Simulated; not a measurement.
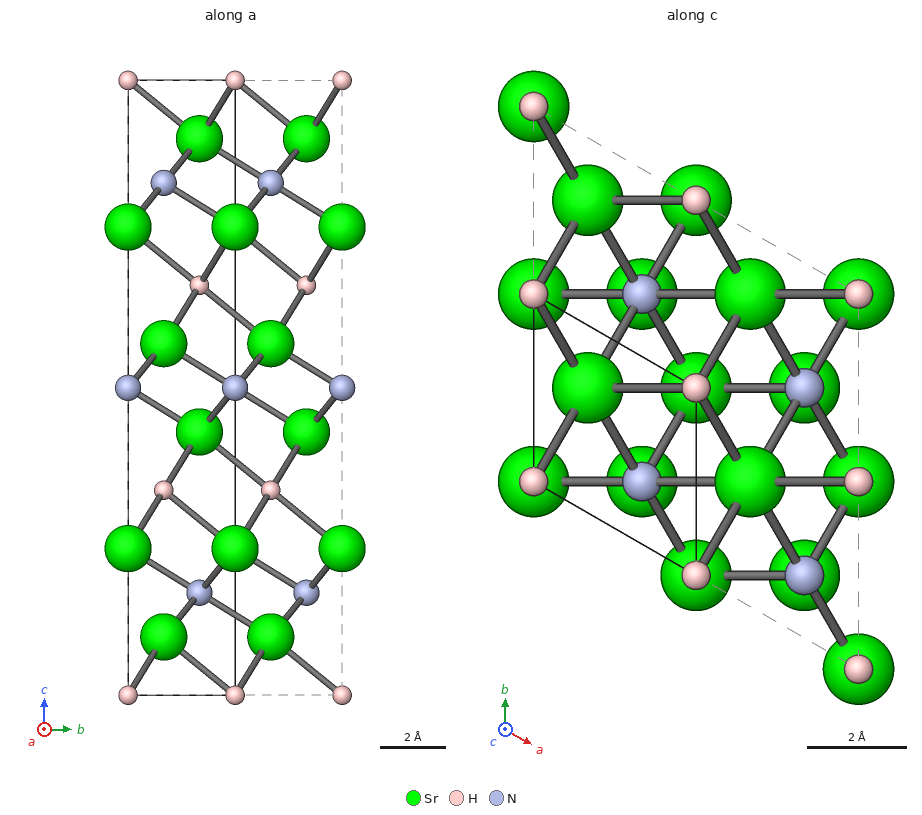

View along the a axis and along the c axis, drawn as a ball-and-stick model. The conventional unit cell (solid box) is repeated to 2×2×1 cells.

Sr2HN, space group R-3m (No. 166), a = 3.81 Å, b = 3.81 Å, c = 18.93 Å, α = 90.00°, β = 90.00°, γ = 120.00°.

Method used: unnamed code, DFT, r2SCAN, plane waves, PAW. It ran with a kinetic-energy cutoff of 500 eV, k-points about 0.24 Å⁻¹ apart, no spin polarisation.

What is the electronic character?

Answer. A semiconductor at this level, with a gap of 2.11 eV, indirect, though the smallest direct gap is only 7 meV larger.

State the hydrostatic pressure.

Answer. The computed pressure is 0.0 GPa, close to zero.

The initial geometry was a structure listed in the Materials Project. Earlier steps of the study, as a rule a relaxation of our own, may have changed the cell and positions, so they can lie some per cent off the listed ones. The program was used for an electronic-structure calculation on it.

Cost: the r2SCAN single point behind this (4 atoms in its input) took 4.7 s of wall time on 4 threads of Intel Xeon Platinum 8259CL (Skylake/Cascade Lake), with a peak memory of 0.67 GiB. The host was shared, so the time is rough. The program was a development build.
